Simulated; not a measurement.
System: Ge (space group Cmmm).

How it was computed, with an electronic-structure code: plane-wave DFT, no spin polarisation; energies at scaled volumes of the given cell, shape and fractions fixed, counted from the fit's minimum, third-order Birch-Murnaghan fit. All runs: no spin polarisation.

k mesh 6×6×6; occupations Fermi–Dirac; smearing width 0.05 eV; potentials built-in PAW; wave cutoff 420 eV; density cutoff 1680 eV.

Predict the pressure against volume, with one curve for each functional. The cases: PBE0; HSE06.

The fitted equilibrium volumes, smallest first, are PBE0 18.774, HSE06 18.813 Å³/atom. The fitted bulk moduli, smallest first, are HSE06 80.2, PBE0 84.0 GPa. For PBE0, the pressure falls from 1.61 GPa at volume 18.43 Å³/atom to −6.78 GPa at 20.78 Å³/atom, and changes sign near 18.77 Å³/atom. For HSE06, the pressure falls from 1.67 GPa at volume 18.43 Å³/atom to −6.47 GPa at 20.78 Å³/atom, and changes sign near 18.81 Å³/atom.

PBE0:
```csv
volume (Å³/atom),pressure (GPa)
18.43,1.61
18.82,-0.23
19.21,-1.86
19.61,-3.31
20.00,-4.61
20.39,-5.76
20.78,-6.78
```

HSE06:
```csv
volume (Å³/atom),pressure (GPa)
18.43,1.67
18.82,-0.04
19.21,-1.63
19.61,-3.05
20.00,-4.33
20.39,-5.47
20.78,-6.47
```

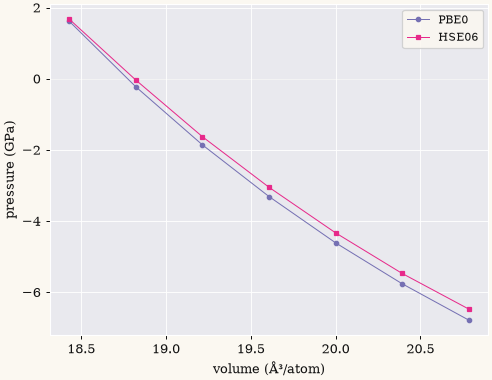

Note: coarse k mesh; the atomic fractions, and in a volume scan the shape, are frozen while scaling, which makes layered, chain and framework solids too stiff.

Run times: 16 timed runs behind this needed 12 s to 8 min of wall time each (median 57 s), on 2 threads of AMD EPYC 7R13 (Zen 3) or Intel Xeon at 2.5 GHz (Skylake/Cascade Lake), plus one NVIDIA H100 GPU for 7 of the runs. Of these: HSE06 single point (7 runs), 12 to 29 s each on one NVIDIA H100 GPU, with 2 threads; PBE0 equation of state, 8 min on 2 threads. This isn't a like-for-like benchmark. The hosts were shared with other jobs. The program was a development build.
